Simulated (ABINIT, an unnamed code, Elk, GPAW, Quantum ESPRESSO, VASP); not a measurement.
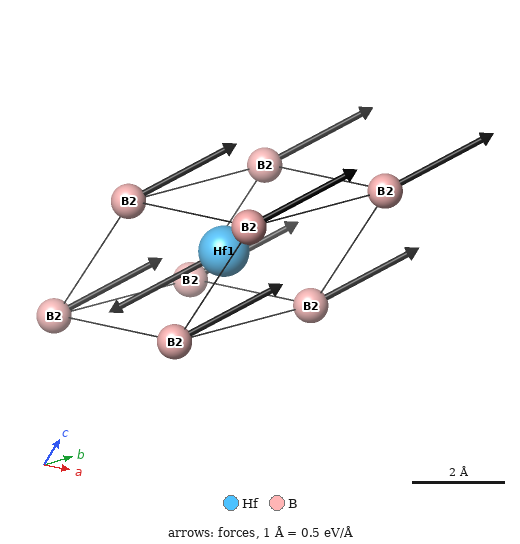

HfB (2 atoms) with its atoms moved off their places at random, by some hundredths of an ångström. The arrows are the forces from ABINIT (JTH PAW PBE v2.0). The parent cell is a structure as deposited in the Crystallography Open Database.

```
Hf B
1.0
     0.00000    2.31000    2.31000
     2.31000    0.00000    2.31000
     2.31000    2.31000    0.00000
Hf B
1 1
Direct
  0.49679 0.51141 0.50846
  0.99035 0.99461 0.99282
```

The same cell was run in six programs or potential sets. Alike in all runs: functional PBE; k mesh 10 × 10 × 10 on the run's cell of 2 atoms; occupations fermi-dirac, width 0.05 eV; no spin polarisation; no spin-orbit coupling. The table gives the Cartesian components of the force on Hf1; with the net force removed, that on B2 is equal and opposite.

| program | Fx on Hf1 (eV/Å) | Fy on Hf1 (eV/Å) | Fz on Hf1 (eV/Å) |
| --- | --- | --- | --- |
| ABINIT (JTH PAW PBE v2.0) | -0.840 | -0.566 | -0.597 |
| Quantum ESPRESSO (SSSP 1.3 efficiency) | ? | ? | ? |
| unnamed code (unnamed-code PAW soft_1) | -0.834 | -0.563 | -0.593 |
| GPAW (PAW data 1.2.1) | -0.855 | -0.576 | -0.607 |
| Elk (all-electron) | -0.835 | -0.562 | -0.591 |
| VASP (PBE potentials, release 64 Hf_pv, B) | -0.835 | -0.563 | -0.593 |

**Estimate the row of Quantum ESPRESSO (SSSP 1.3 efficiency).**

(-0.829, -0.559, -0.589) eV/Å on Hf1. The medians of the other rows are -0.835, -0.563, -0.593 eV/Å.

**How well do the programs agree?**

The size of the force spans 1.161 to 1.196 eV/Å. Against the median force vectors, the rows deviate by 0.005 eV/Å rms as a rule, and GPAW (PAW data 1.2.1) most, by 0.028 eV/Å. With one functional throughout, the spread comes from potentials, basis sets and numerical settings. Deviations count direction as well as size.

Notes on single rows: Elk (all-electron): with lmaxo under 10 this program's forces and energies of distorted or low-symmetry cells aren't converged.

Caveat: spin-orbit coupling is left out, which matters for Hf, if less for volumes and forces than for levels.

How long it took:

- ABINIT: on 1 thread of an AMD EPYC 9R45 (Zen 5), started by `abinit run.abi > log 2>&1`.
- Quantum ESPRESSO: on 1 thread of an Arm Neoverse V2, started by `OMP_NUM_THREADS=1 pw.x -in pw.in > pw.out`.
- unnamed code: 22 s of wall time on 1 thread of an Intel Xeon at 2.3 GHz, started by `dft run input.yaml --threads 1 --pin off --max-ram 3584MiB --backend cpu --events-out ev --progress --plain --runs-dir out`.
- GPAW: on 1 thread of an Arm Neoverse V2, started by `OMP_NUM_THREADS=1 python run.py`.
- Elk: on 4 threads of an AMD EPYC 9R14 (Zen 4), started by `OMP_NUM_THREADS=4 elk`.
- VASP: on 1 core of an AMD EPYC 9R45 (Zen 5), started by `mpirun -np 1 vasp_std > vasp.out`.

Each run was timed once on a host shared with other jobs, which can slow it. A run may also have computed things that aren't shown. The unnamed code was a development build. The version of Quantum ESPRESSO was 7.5.
